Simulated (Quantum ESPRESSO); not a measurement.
## Run report: TiAl, geometry relaxation (part 2 of 2)

TiAl (2 atoms in the cell); Kohn-Sham DFT of a periodic cell, PBEsol, GBRV 1.5 PBEsol, no spin polarisation (Quantum ESPRESSO 7.5); cutoff 612.26 eV, 8×8×8 k-mesh, fermi-dirac of 0.05 eV. The structure derives from a Materials Project entry.

Geometry of the input (Å; fractional positions):
```
3.3062  0.0000  0.0000
0.0000  3.1791  0.0000
0.0000  0.0000  3.1791
Ti 0.0000  0.0000  0.0000
Al 0.5000  0.5000  0.5000
```

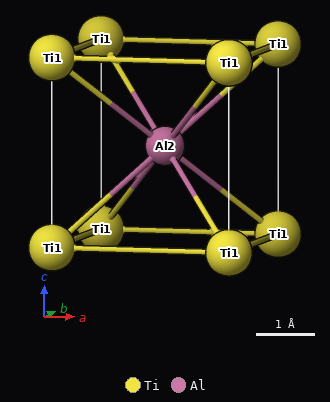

Fig. 1: The starting structure (ball-and-stick view of the cell of the calculation, set on other vectors, seen slightly off an axis; atoms are numbered from 1 in the order of the input). An atom can appear more than once, as a periodic image.

Output, continued:
```
   -45.8778 -22.3224 -22.2573 -22.2121   4.5740   7.7656   9.6548  10.8444
    11.1129  11.8664  13.6822  15.6301  17.8631

          k = 0.0000 0.2600-0.5200 (  1152 PWs)   bands (ev):

   -45.8756 -22.3463 -22.2545 -22.2098   5.4234   6.7574  10.0116  10.5777
    10.9722  11.9168  13.7060  16.4096  16.9387

          k = 0.0000 0.3900 0.3900 (  1147 PWs)   bands (ev):

   -45.8726 -22.3156 -22.3133 -22.2066   5.3475   8.1840   8.9733  10.6282
    11.2793  11.4828  13.5925  15.2970  16.6473

          k = 0.0000 0.3900-0.5200 (  1140 PWs)   bands (ev):

   -45.8705 -22.3380 -22.3112 -22.2044   5.8489   7.8519   9.2290  10.2610
    11.2142  11.4844  13.5833  15.6279  15.8332

          k = 0.0000-0.5200-0.5200 (  1140 PWs)   bands (ev):

   -45.8684 -22.3345 -22.3345 -22.2021   6.0794   8.8666   8.8666   9.4818
    11.3235  11.3235  13.5601  15.3411  15.5500

          k = 0.1250 0.0000 0.0000 (  1153 PWs)   bands (ev):

   -45.8964 -22.2511 -22.1872 -22.1872   1.9451   9.2242   9.6253  12.1778
    12.1778  12.6827  13.7168  15.8827  15.8827

          k = 0.1250 0.0000 0.1300 (  1155 PWs)   bands (ev):

   -45.8942 -22.2486 -22.2121 -22.1850   2.1876   9.3105   9.5525  11.6685
    12.1536  12.4386  14.2451  14.9219  16.3501

          k = 0.1250 0.0000 0.2600 (  1162 PWs)   bands (ev):

   -45.8890 -22.2720 -22.2425 -22.1796   2.8940   8.7510   9.6858  11.0665
    11.7408  12.3848  13.7965  15.3373  17.4166

          k = 0.1250 0.0000 0.3900 (  1151 PWs)   bands (ev):

   -45.8837 -22.3312 -22.2364 -22.1743   3.9978   7.2733  10.0578  10.7068
    11.3197  12.4700  13.6734  16.3603  18.3162

          k = 0.1250 0.0000-0.5200 (  1160 PWs)   bands (ev):

   -45.8815 -22.3556 -22.2339 -22.1721   5.0722   6.0053  10.3919  10.3996
    11.1642  12.5097  13.7905  16.9403  18.1315

          k = 0.1250 0.1300 0.1300 (  1153 PWs)   bands (ev):

   -45.8920 -22.2462 -22.2109 -22.2086   2.4254   9.3951   9.5289  11.4939
    11.9597  12.0498  14.7405  15.1488  15.4419

          k = 0.1250 0.1300 0.2600 (  1156 PWs)   bands (ev):

   -45.8868 -22.2692 -22.2401 -22.2039   3.1172   8.8783   9.6843  11.0823
    11.4175  12.0411  14.0928  15.6642  16.1461

          k = 0.1250 0.1300 0.3900 (  1153 PWs)   bands (ev):

   -45.8816 -22.3280 -22.2341 -22.1982   4.1919   7.4460  10.0027  10.7514
    11.2035  12.1621  13.7625  16.6026  17.0440

          k = 0.1250 0.1300-0.5200 (  1150 PWs)   bands (ev):

   -45.8794 -22.3522 -22.2316 -22.1958   5.1978   6.2514  10.2063  10.5210
    11.1730  12.2126  13.8038  17.1206  17.8233

          k = 0.1250 0.2600 0.2600 (  1145 PWs)   bands (ev):

   -45.8817 -22.2648 -22.2600 -22.2341   3.7614   9.1494   9.2210  10.9644
    11.1788  11.6464  14.2839  15.1906  16.3556

          k = 0.1250 0.2600 0.3900 (  1152 PWs)   bands (ev):

   -45.8765 -22.3202 -22.2555 -22.2283   4.7371   7.9081   9.5147  10.8393
    11.1915  11.6793  13.8624  15.6414  17.0965

          k = 0.1250 0.2600-0.5200 (  1148 PWs)   bands (ev):

   -45.8743 -22.3440 -22.2528 -22.2258   5.5457   6.9426   9.6495  10.7142
    11.3199  11.6880  13.7740  16.2014  17.2206

          k = 0.1250 0.3900 0.3900 (  1142 PWs)   bands (ev):

   -45.8714 -22.3136 -22.3112 -22.2225   5.4997   8.3071   8.8306  10.5793
    11.4034  11.6042  13.7497  15.0931  16.5852

          k = 0.1250 0.3900-0.5200 (  1142 PWs)   bands (ev):

   -45.8692 -22.3358 -22.3092 -22.2201   6.0005   7.9246   8.9877  10.3471
    11.5428  11.5995  13.6497  15.1664  15.8990

          k = 0.1250-0.5200-0.5200 (  1140 PWs)   bands (ev):

   -45.8671 -22.3324 -22.3324 -22.2178   6.2522   8.6569   8.6569   9.7919
    11.6515  11.6515  13.5666  14.8016  15.5001

          k = 0.2500 0.0000 0.0000 (  1157 PWs)   bands (ev):

   -45.8931 -22.2933 -22.1836 -22.1836   2.6117   8.3243   9.8649  11.6358
    11.6358  12.7354  13.1443  17.0083  17.0083

          k = 0.2500 0.0000 0.1300 (  1152 PWs)   bands (ev):

   -45.8910 -22.2904 -22.2082 -22.1814   2.8390   8.4713   9.7818  11.2323
    11.6807  12.4867  13.4576  15.8044  17.3829

          k = 0.2500 0.0000 0.2600 (  1155 PWs)   bands (ev):

   -45.8858 -22.2836 -22.2669 -22.1762   3.4956   8.8286   9.1048  10.8549
    11.7193  12.0752  13.7634  14.8781  18.2288

          k = 0.2500 0.0000 0.3900 (  1149 PWs)   bands (ev):

   -45.8806 -22.3257 -22.2763 -22.1709   4.4937   7.6937   9.4049  10.6489
    11.4608  12.0650  13.6548  15.3048  17.5628

          k = 0.2500 0.0000-0.5200 (  1156 PWs)   bands (ev):

   -45.8784 -22.3497 -22.2735 -22.1687   5.3351   6.6887   9.7402  10.4245
    11.3215  12.1143  13.6657  16.1416  16.4506

          k = 0.2500 0.1300 0.1300 (  1152 PWs)   bands (ev):

   -45.8888 -22.2876 -22.2069 -22.2048   3.0618   8.6092   9.7585  11.2165
    11.3516  12.1723  13.8062  16.0336  16.1613

          k = 0.2500 0.1300 0.2600 (  1157 PWs)   bands (ev):

   -45.8837 -22.2809 -22.2643 -22.2001   3.7044   8.9536   9.1697  10.9316
    11.3112  11.7819  14.1877  15.0051  16.7377

          k = 0.2500 0.1300 0.3900 (  1150 PWs)   bands (ev):

   -45.8785 -22.3225 -22.2737 -22.1945   4.6770   7.8589   9.3424  10.7595
    11.3623  11.8043  13.8602  15.3833  17.4306

          k = 0.2500 0.1300-0.5200 (  1146 PWs)   bands (ev):

   -45.8763 -22.3464 -22.2708 -22.1921   5.4799   6.8929   9.5255  10.5966
    11.4975  11.8175  13.7546  16.0386  16.7786

          k = 0.2500 0.2600 0.2600 (  1152 PWs)   bands (ev):

   -45.8785 -22.2743 -22.2596 -22.2557   4.3033   9.0497   9.2065  10.5826
    11.2907  11.3820  14.9798  15.1085  15.3218

          k = 0.2500 0.2600 0.3900 (  1144 PWs)   bands (ev):

   -45.8734 -22.3150 -22.2673 -22.2510   5.1939   8.2290   9.0741  10.9544
    11.1290  11.6713  14.2026  15.1607  16.0545

          k = 0.2500 0.2600-0.5200 (  1142 PWs)   bands (ev):

   -45.8713 -22.3385 -22.2646 -22.2483   5.8836   7.4181   9.0560  11.0768
    11.2874  11.8707  13.8536  15.0793  17.1046

          k = 0.2500 0.3900 0.3900 (  1138 PWs)   bands (ev):

   -45.8683 -22.3085 -22.3063 -22.2607   5.9262   8.4428   8.5319  10.7818
    11.6698  11.8471  14.2111  14.2190  15.9279

          k = 0.2500 0.3900-0.5200 (  1140 PWs)   bands (ev):

   -45.8662 -22.3305 -22.3043 -22.2580   6.4245   8.0007   8.5462  10.8336
    11.8451  12.2361  13.8065  13.8813  15.9704

          k = 0.2500-0.5200-0.5200 (  1132 PWs)   bands (ev):

   -45.8641 -22.3272 -22.3272 -22.2554   6.7445   8.2635   8.2635  10.6803
    12.4004  12.4004  13.4048  13.5825  15.2803

          k = 0.3750 0.0000 0.0000 (  1142 PWs)   bands (ev):

   -45.8899 -22.3351 -22.1801 -22.1801   3.6510   6.8458  10.1356  11.2272
    11.2272  12.7890  13.2493  17.7046  18.4307

          k = 0.3750 0.0000 0.1300 (  1149 PWs)   bands (ev):

   -45.8877 -22.3318 -22.2043 -22.1779   3.8469   7.0315  10.1148  10.9294
    11.2955  12.5564  13.3265  16.7074  18.6914

          k = 0.3750 0.0000 0.2600 (  1148 PWs)   bands (ev):

   -45.8826 -22.3240 -22.2624 -22.1727   4.3968   7.5457   9.5577  10.6739
    11.4665  12.0796  13.4316  15.5196  17.7260

          k = 0.3750 0.0000 0.3900 (  1150 PWs)   bands (ev):

   -45.8774 -22.3203 -22.3158 -22.1675   5.1637   8.0470   8.7851  10.4354
    11.5901  11.7420  13.4509  15.1157  16.4025

          k = 0.3750 0.0000-0.5200 (  1150 PWs)   bands (ev):

   -45.8753 -22.3438 -22.3128 -22.1653   5.6636   7.7032   9.0775  10.0520
    11.4917  11.7729  13.4597  15.4672  15.5106

          k = 0.3750 0.1300 0.1300 (  1149 PWs)   bands (ev):

   -45.8856 -22.3286 -22.2030 -22.2010   4.0389   7.2149  10.0712  10.8233
    11.2601  12.2797  13.4489  16.8344  17.0663

          k = 0.3750 0.1300 0.2600 (  1148 PWs)   bands (ev):

   -45.8805 -22.3209 -22.2598 -22.1964   4.5788   7.7129   9.4926  10.7670
    11.3628  11.8366  13.6286  15.5897  17.3753

          k = 0.3750 0.1300 0.3900 (  1148 PWs)   bands (ev):

   -45.8753 -22.3172 -22.3128 -22.1908   5.3365   8.1998   8.6882  10.5083
    11.5621  11.7801  13.6321  15.0138  16.4224

          k = 0.3750 0.1300-0.5200 (  1154 PWs)   bands (ev):

   -45.8732 -22.3406 -22.3098 -22.1885   5.8369   7.8003   8.8916  10.2183
    11.7454  11.7725  13.5569  15.1850  15.5624

          k = 0.3750 0.2600 0.2600 (  1152 PWs)   bands (ev):

   -45.8754 -22.3134 -22.2552 -22.2513   5.0930   8.1010   9.1586  11.0456
    11.0949  11.6695  13.9933  15.2691  16.1021

          k = 0.3750 0.2600 0.3900 (  1147 PWs)   bands (ev):

   -45.8703 -22.3099 -22.3057 -22.2468   5.8244   8.4103   8.4723  10.8495
    11.6250  11.8998  14.1195  14.2933  15.8735

          k = 0.3750 0.2600-0.5200 (  1152 PWs)   bands (ev):

   -45.8682 -22.3329 -22.3028 -22.2441   6.3254   7.9406   8.5145  10.8381
    11.8375  12.3260  13.7605  13.9971  15.7398

          k = 0.3750 0.3900 0.3900 (  1147 PWs)   bands (ev):

   -45.8652 -22.3036 -22.3014 -22.2984   6.5150   8.2397   8.2758  11.5755
    12.0315  12.0429  13.1473  14.8047  14.9598

          k = 0.3750 0.3900-0.5200 (  1130 PWs)   bands (ev):

   -45.8631 -22.3253 -22.2995 -22.2955   6.9965   7.9666   8.1634  11.8713
    12.0955  12.5690  12.9573  13.9122  15.3917

          k = 0.3750-0.5200-0.5200 (  1132 PWs)   bands (ev):

   -45.8611 -22.3221 -22.3221 -22.2927   7.4309   7.9533   7.9533  11.9316
    12.0079  13.2472  13.2472  13.5984  14.6725

          k =-0.5000 0.0000 0.0000 (  1158 PWs)   bands (ev):

   -45.8885 -22.3523 -22.1786 -22.1786   4.6219   5.6748  10.2594  11.0805
    11.0805  12.8115  13.4031  17.3971  19.9642

          k =-0.5000 0.0000 0.1300 (  1152 PWs)   bands (ev):

   -45.8864 -22.3489 -22.2027 -22.1764   4.7480   5.9355  10.3405  10.7220
    11.1546  12.5866  13.4038  17.0865  18.8036

          k =-0.5000 0.0000 0.2600 (  1138 PWs)   bands (ev):

   -45.8813 -22.3406 -22.2604 -22.1712   5.1004   6.6773   9.8809  10.4413
    11.3441  12.1163  13.3925  16.2332  16.8298

          k =-0.5000 0.0000 0.3900 (  1154 PWs)   bands (ev):

   -45.8761 -22.3324 -22.3177 -22.1660   5.5688   7.7764   8.9967  10.1282
    11.5513  11.7169  13.3709  15.5343  15.5722

          k =-0.5000 0.0000-0.5200 (  1148 PWs)   bands (ev):

   -45.8740 -22.3413 -22.3289 -22.1639   5.8324   8.5768   8.7827   9.3827
    11.5667  11.6434  13.3733  15.2117  15.2830

          k =-0.5000 0.1300 0.1300 (  1160 PWs)   bands (ev):

   -45.8843 -22.3455 -22.2013 -22.1994   4.8791   6.1848  10.3878  10.4470
    11.2817  12.3205  13.4292  17.1517  17.8363

          k =-0.5000 0.1300 0.2600 (  1150 PWs)   bands (ev):

   -45.8792 -22.3374 -22.2578 -22.1948   5.2466   6.8834   9.6511  10.6048
    11.5187  11.8485  13.4524  16.1331  17.1726

          k =-0.5000 0.1300 0.3900 (  1154 PWs)   bands (ev):

   -45.8740 -22.3293 -22.3148 -22.1893   5.7401   7.8717   8.8490  10.2673
    11.7603  11.7624  13.4247  15.2083  15.7011

          k =-0.5000 0.1300-0.5200 (  1156 PWs)   bands (ev):

   -45.8719 -22.3382 -22.3259 -22.1870   6.0243   8.4481   8.6058   9.7256
    11.8448  11.8681  13.3844  14.8866  15.1976

          k =-0.5000 0.2600 0.2600 (  1148 PWs)   bands (ev):

   -45.8741 -22.3296 -22.2533 -22.2495   5.6582   7.4112   9.1287  11.0458
    11.3748  11.8929  13.5375  15.1725  17.0047

          k =-0.5000 0.2600 0.3900 (  1146 PWs)   bands (ev):

   -45.8690 -22.3218 -22.3076 -22.2450   6.2240   7.9915   8.5243  10.8590
    11.8998  12.2698  13.5482  14.0310  15.9488

          k =-0.5000 0.2600-0.5200 (  1148 PWs)   bands (ev):

   -45.8669 -22.3306 -22.3186 -22.2424   6.5738   8.1731   8.2512  10.7009
    12.4442  12.5116  13.4112  13.5905  15.0930

          k =-0.5000 0.3900 0.3900 (  1142 PWs)   bands (ev):

   -45.8640 -22.3143 -22.3013 -22.2994   6.8967   7.9842   8.1785  11.9823
    12.1143  12.6015  12.9013  13.6559  15.5751

          k =-0.5000 0.3900-0.5200 (  1132 PWs)   bands (ev):

   -45.8619 -22.3231 -22.3112 -22.2973   7.3524   7.9323   7.9570  12.0188
    12.1287  13.1619  13.2881  13.4386  14.6780

          k =-0.5000-0.5200-0.5200 (  1120 PWs)   bands (ev):

   -45.8598 -22.3199 -22.3199 -22.3081   7.8397   7.8397   7.8466  11.2253
    13.4157  13.5674  13.6050  13.7070  13.7070

     the Fermi energy is    10.8152 ev

!    total energy              =    -125.84737537 Ry
     estimated scf accuracy    <          1.3E-10 Ry
     smearing contrib. (-TS)   =      -0.00181089 Ry
     internal energy E=F+TS    =    -125.84556448 Ry

     The total energy is F=E-TS. E is the sum of the following terms:
     one-electron contribution =     -55.00888939 Ry
     hartree contribution      =      32.09769065 Ry
     xc contribution           =     -22.14727939 Ry
     ewald contribution        =     -80.78708635 Ry

     convergence has been achieved in  11 iterations

     negative rho (up, down):  5.416E-04 0.000E+00

     Forces acting on atoms (cartesian axes, Ry/au):

     atom    1 type  1   force =     0.00000000    0.00000000    0.00000000
     atom    2 type  2   force =     0.00000000    0.00000000    0.00000000

     Total force =     0.000000     Total SCF correction =     0.000000

     Computing stress (Cartesian axis) and pressure

     negative rho (up, down):  5.416E-04 0.000E+00
          total   stress  (Ry/bohr**3)                   (kbar)     P=      -63.91
  -0.00029864   0.00000000   0.00000000          -43.93        0.00        0.00
   0.00000000  -0.00050237   0.00000000            0.00      -73.90        0.00
   0.00000000   0.00000000  -0.00050237            0.00        0.00      -73.90

     BFGS Geometry Optimization
     Energy error            =      0.0E+00 Ry
     Gradient error          =      0.0E+00 Ry/Bohr

     bfgs converged in   1 scf cycles and   0 bfgs steps
     (criteria: energy <  1.0E-05 Ry, force <  4.0E-04 Ry/Bohr)

     End of BFGS Geometry Optimization

     Final energy             =    -125.8473753666 Ry
Begin final coordinates

ATOMIC_POSITIONS (angstrom)
Ti               0.0000000000        0.0000000000        0.0000000000
Al               1.6531132800        1.5895320000        1.5895320000
End final coordinates

=------------------------------------------------------------------------------=
   JOB DONE.
=------------------------------------------------------------------------------=
```

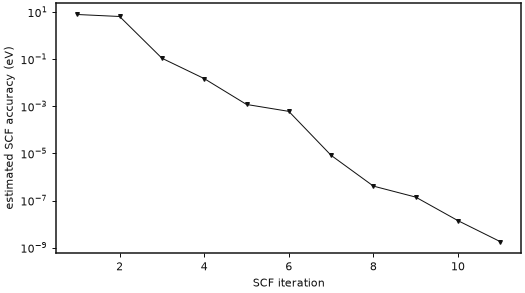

Fig. 2: Convergence of the self-consistent field: estimated SCF accuracy against the iteration. The field takes 11 iterations in all.

Summary:

```json
{"quantity": "outcome", "value": "converged"}
{"quantity": "space group (tolerance 0.01 Å)", "value": "P4/mmm (123)"}
{"quantity": "electrons treated", "value": "15"}
{"quantity": "free energy", "value": "−1712.2408 eV"}
{"quantity": "Fermi energy", "value": "10.815 eV"}
{"quantity": "gap on the k-point mesh", "value": "none (metallic)"}
{"quantity": "pressure", "value": "−6.39 GPa"}
{"quantity": "final volume", "value": "33.41 Å³"}
{"quantity": "largest force (length of the vector)", "value": "under 0.001 eV/Å"}
{"quantity": "hardware", "value": "2 threads of Intel Xeon (Sapphire Rapids), 192 GiB of memory available, shared host"}
{"quantity": "wall time", "value": "8.8 s (CPU time 17 s)"}
{"quantity": "peak memory", "value": "0.22 GiB"}
```

Notes on the run: negative rho. The cell is under a tension of 6.4 GPa at this level, so it is not at its volume of zero pressure.
